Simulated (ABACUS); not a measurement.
**ZrC: band-structure run (part 2 of 2)**

ZrC (2 atoms in the cell); Kohn-Sham DFT of a periodic cell, PBE, spin-orbit coupling, PseudoDojo NC FR 0.4 PBE standard, no spin polarisation (ABACUS 3.10.1); cutoff 1360.57 eV, fermi-dirac of 0.05 eV. The structure derives from an entry of the Crystallography Open Database. It belongs to a series of runs on one base structure; here: bands on the converged density.

Geometry of the input (Å; fractional positions):
```
3.3446  0.0000  0.0000
1.6723  2.8965  0.0000
1.6723  0.9655  2.7309
Zr 0.5000  0.5000  0.5000
C  0.0000  0.0000  0.0000
```

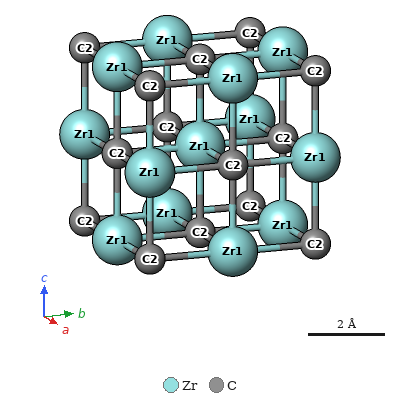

*The structure (ball-and-stick view of the cell 4 times as large as that of the calculation, set on its symmetry axes, seen slightly off an axis; atoms are numbered from 1 in the order of the input). An atom can appear more than once, as a periodic image.*

## The program's output, continued
```
total magnetism (Bohr mag/cell)	-1.93426e-13	-8.39271e-14	-5.77380e-13
       absolute magnetism (Bohr mag/cell) = 8.07411e-13

 Density error is 0.00000000000
----------------------------------------------------------
     Energy           Rydberg                 eV
----------------------------------------------------------
 E_KohnSham     -113.3202813960      -1541.8015259486
 E_KS(sigma->0) -113.3200507848      -1541.7983883221
 E_Harris       -113.3202813960      -1541.8015259486
 E_band         -3.7828140680        -51.4678257990
 E_one_elec     -7.9461345984        -108.1127076137
 E_Hartree      12.7181806020        173.0397243796
 E_xc           -24.3176046688       -330.8579852069
 E_Ewald        -93.7742615083       -1275.8642822548
 E_entropy(-TS) -0.0004612224        -0.0062752529
 E_descf        0.0000000000         0.0000000000
 E_exx          0.0000000000         0.0000000000
 E_Fermi        1.0987242219         14.9489099489
----------------------------------------------------------

 charge density convergence is achieved
 final etot is -1541.8015259 eV
 EFERMI = 14.948909949 eV

 STATE ENERGY(eV) AND OCCUPATIONS    NSPIN == 4
 1/102 kpoint (Cartesian) = 0.0000 0.0000 0.0000 (738 pws)
       1       -33.5471     0.00980392
       2       -33.5471     0.00980392
       3       -12.4709     0.00980392
       4       -12.4709     0.00980392
       5       -10.7003     0.00980392
       6       -10.7003     0.00980392
       7       -10.7003     0.00980392
       8       -10.7003     0.00980392
       9        3.44972     0.00980392
      10        3.44972     0.00980392
      11        15.5787    3.31826e-08
      12        15.5787    3.31826e-08
      13        15.6371    1.03193e-08
      14        15.6371    1.03193e-08
      15        15.6371    1.03193e-08
      16        15.6371    1.03193e-08
      17        15.7177    2.05903e-09
      18        15.7177    2.05903e-09
      19        15.7177    2.05903e-09
      20        15.7177    2.05903e-09
      21        15.7907    4.78017e-10
      22        15.7907    4.78017e-10
      23        17.4189    3.44776e-24
      24        17.4189    3.44776e-24
      25        17.4189    3.44776e-24
      26        17.4189    3.44776e-24
      27        22.2409    4.50856e-66
      28        22.2409    4.50856e-66
      29        25.2407        0.00000
      30        25.2407        0.00000
      31        37.2228        0.00000
      32        37.2228        0.00000
      33        37.2228        0.00000
      34        37.2228        0.00000
      35        37.3466        0.00000
      36        37.3466        0.00000

 2/102 kpoint (Cartesian) = 0.014949 -0.0086310 0.012206 (748 pws)
       1       -33.5441     0.00980392
       2       -33.5441     0.00980392
       3       -12.4804     0.00980392
       4       -12.4804     0.00980392
       5       -10.7167     0.00980392
       6       -10.7167     0.00980392
       7       -10.7073     0.00980392
       8       -10.7073     0.00980392
       9        3.52365     0.00980392
      10        3.52365     0.00980392
      11        14.8908     0.00746941
      12        14.8908     0.00746941
      13        15.1420    0.000202124
      14        15.1420    0.000202124
      15        15.1878    8.18585e-05
      16        15.1878    8.18585e-05
      17        15.6373    1.02858e-08
      18        15.6373    1.02858e-08
      19        16.2831    2.52926e-14
      20        16.2831    2.52926e-14
      21        16.3252    1.08969e-14
      22        16.3252    1.08969e-14
      23        17.4515    1.79677e-24
      24        17.4515    1.79677e-24
      25        18.1253    2.52035e-30
      26        18.1253    2.52035e-30
      27        22.4078    1.59962e-67
      28        22.4078    1.59962e-67
      29        25.4507        0.00000
      30        25.4507        0.00000
      31        36.3549        0.00000
      32        36.3549        0.00000
      33        36.4974        0.00000
      34        36.4974        0.00000
      35        37.3665        0.00000
      36        37.3665        0.00000

 3/102 kpoint (Cartesian) = 0.029899 -0.017262 0.024412 (739 pws)
       1       -33.5354     0.00980392
       2       -33.5354     0.00980392
       3       -12.5079     0.00980392
       4       -12.5079     0.00980392
       5       -10.7632     0.00980392
       6       -10.7632     0.00980392
       7       -10.7275     0.00980392
       8       -10.7275     0.00980392
       9        3.73267     0.00980392
      10        3.73267     0.00980392
      11        13.7537     0.00980392
      12        13.7537     0.00980392
      13        14.7492     0.00962653
      14        14.7492     0.00962653
      15        14.8009     0.00932096
      16        14.8009     0.00932096
      17        15.3531    3.02240e-06
      18        15.3531    3.02240e-06
      19        16.9880    1.90649e-20
      20        16.9880    1.90649e-20
      21        17.0291    8.37629e-21
      22        17.0291    8.37629e-21
      23        17.5481    2.59945e-25
      24        17.5481    2.59945e-25
      25        19.1667    2.26910e-39
      26        19.1667    2.26910e-39
      27        22.9527    2.95993e-72
      28        22.9527    2.95993e-72
      29        26.0463        0.00000
      30        26.0463        0.00000
      31        34.9261        0.00000
      32        34.9261        0.00000
      33        35.1026        0.00000
      34        35.1026        0.00000
      35        37.5313        0.00000
      36        37.5313        0.00000

 4/102 kpoint (Cartesian) = 0.044848 -0.025893 0.036618 (737 pws)
       1       -33.5218     0.00980392
       2       -33.5218     0.00980392
       3       -12.5507     0.00980392
       4       -12.5507     0.00980392
       5       -10.8330     0.00980392
       6       -10.8330     0.00980392
       7       -10.7589     0.00980392
       8       -10.7589     0.00980392
       9        4.03783     0.00980392
      10        4.03783     0.00980392
      11        12.7183     0.00980392
      12        12.7183     0.00980392
      13        14.4767     0.00980315
      14        14.4767     0.00980315
      15        14.5356     0.00980140
      16        14.5356     0.00980140
      17        14.9564     0.00453675
      18        14.9564     0.00453675
      19        17.6889    1.55683e-26
      20        17.6889    1.55683e-26
      21        17.7457    4.99435e-27
      22        17.7457    4.99435e-27
      23        17.8026    1.60059e-27
      24        17.8026    1.60059e-27
      25        20.0062    1.16057e-46
      26        20.0062    1.16057e-46
      27        23.8853    2.35023e-80
      28        23.8853    2.35023e-80
      29        26.9452        0.00000
      30        26.9452        0.00000
      31        33.5555        0.00000
      32        33.5555        0.00000
      33        33.7414        0.00000
      34        33.7414        0.00000
      35        35.3656        0.00000
      36        35.3656        0.00000

 5/102 kpoint (Cartesian) = 0.059798 -0.034524 0.048825 (742 pws)
       1       -33.5047     0.00980392
       2       -33.5047     0.00980392
       3       -12.6045     0.00980392
       4       -12.6045     0.00980392
       5       -10.9166     0.00980392
       6       -10.9166     0.00980392
       7       -10.7983     0.00980392
       8       -10.7983     0.00980392
       9        4.37302     0.00980392
      10        4.37302     0.00980392
      11        11.9201     0.00980392
      12        11.9201     0.00980392
      13        14.3207     0.00980389
      14        14.3207     0.00980389
      15        14.3870     0.00980379
      16        14.3870     0.00980379
      17        14.5175     0.00980217
      18        14.5175     0.00980217
      19        17.8995    2.30527e-28
      20        17.8995    2.30527e-28
      21        18.5024    1.33691e-33
      22        18.5024    1.33691e-33
      23        18.5563    4.55154e-34
      24        18.5563    4.55154e-34
      25        20.6394    3.66906e-52
      26        20.6394    3.66906e-52
      27        25.0092        0.00000
      28        25.0092        0.00000
      29        28.0494        0.00000
      30        28.0494        0.00000
      31        32.3821        0.00000
      32        32.3821        0.00000
      33        32.5837        0.00000
      34        32.5837        0.00000
      35        33.1882        0.00000
      36        33.1882        0.00000

 6/102 kpoint (Cartesian) = 0.074747 -0.043155 0.061031 (752 pws)
       1       -33.4856     0.00980392
       2       -33.4856     0.00980392
       3       -12.6634     0.00980392
       4       -12.6634     0.00980392
       5       -11.0038     0.00980392
       6       -11.0038     0.00980392
       7       -10.8416     0.00980392
       8       -10.8416     0.00980392
       9        4.65038     0.00980392
      10        4.65038     0.00980392
      11        11.4495     0.00980392
      12        11.4495     0.00980392
      13        14.0843     0.00980392
      14        14.0843     0.00980392
      15        14.2703     0.00980391
      16        14.2703     0.00980391
      17        14.3485     0.00980386
      18        14.3485     0.00980386
      19        18.1356    2.04985e-30
      20        18.1356    2.04985e-30
      21        19.1832    1.63307e-39
      22        19.1832    1.63307e-39
      23        19.2445    4.78821e-40
      24        19.2445    4.78821e-40
      25        21.1690    9.20868e-57
      26        21.1690    9.20868e-57
      27        25.9924        0.00000
      28        25.9924        0.00000
      29        29.2568        0.00000
      30        29.2568        0.00000
      31        31.0180        0.00000
      32        31.0180        0.00000
      33        31.6053        0.00000
      34        31.6053        0.00000
      35        31.7191        0.00000
      36        31.7191        0.00000

[... levels at 96 further k points ...]

 --------------------------------------------
 !FINAL_ETOT_IS -1541.801525948584 eV
 --------------------------------------------

 Output bands in file: OUT.ZrC/BANDS_1.dat
```

## Standard output
```
ABACUS v3.10.1

               Atomic-orbital Based Ab-initio Computation at UStc

%%%%%%%%%%%%%%%%%%%%%%%%%%%%%%%%%%%%%%%%%%%%%%%%%%%%%%%%%%%%%%%%%%%%%%%%%%%%%%%%%%%%%%%%%%%%%%%%%%%%%%%%%
 Warning: the number of valence electrons in pseudopotential > 4 for Zr: [Kr] 4d2 5s2
 Pseudopotentials with additional electrons can yield (more) accurate outcomes, but may be less efficient.
 If you're confident that your chosen pseudopotential is appropriate, you can safely ignore this warning.
%%%%%%%%%%%%%%%%%%%%%%%%%%%%%%%%%%%%%%%%%%%%%%%%%%%%%%%%%%%%%%%%%%%%%%%%%%%%%%%%%%%%%%%%%%%%%%%%%%%%%%%%%

 UNIFORM GRID DIM        : 45 * 45 * 45
 UNIFORM GRID DIM(BIG)   : 15 * 15 * 15
 ---------------------------------------------------------
 ---------------------------------------------------------
 SPIN    KPOINTS         PROCESSORS  THREADS     NBASE
 4       102             4           4           78
 ---------------------------------------------------------
 Use Systematically Improvable Atomic bases
 ---------------------------------------------------------
 ELEMENT ORBITALS        NBASE       NATOM       XC
 Zr      3s2p2d1f-8au    26          1
 C       2s2p1d-6au      13          1
 ---------------------------------------------------------
 Initial plane wave basis and FFT box
 ---------------------------------------------------------
 -------------------------------------------
 NONSELF-CONSISTENT :
 -------------------------------------------
 START CHARGE      : file
 ITER     TMAGX      TMAGY      TMAGZ       AMAG        ETOT/eV          EDIFF/eV         DRHO
 GE1     -1.93e-13  -8.39e-14  -5.77e-13   8.07e-13  -1.54180153e+03   0.00000000e+00   0.0000e+00
```
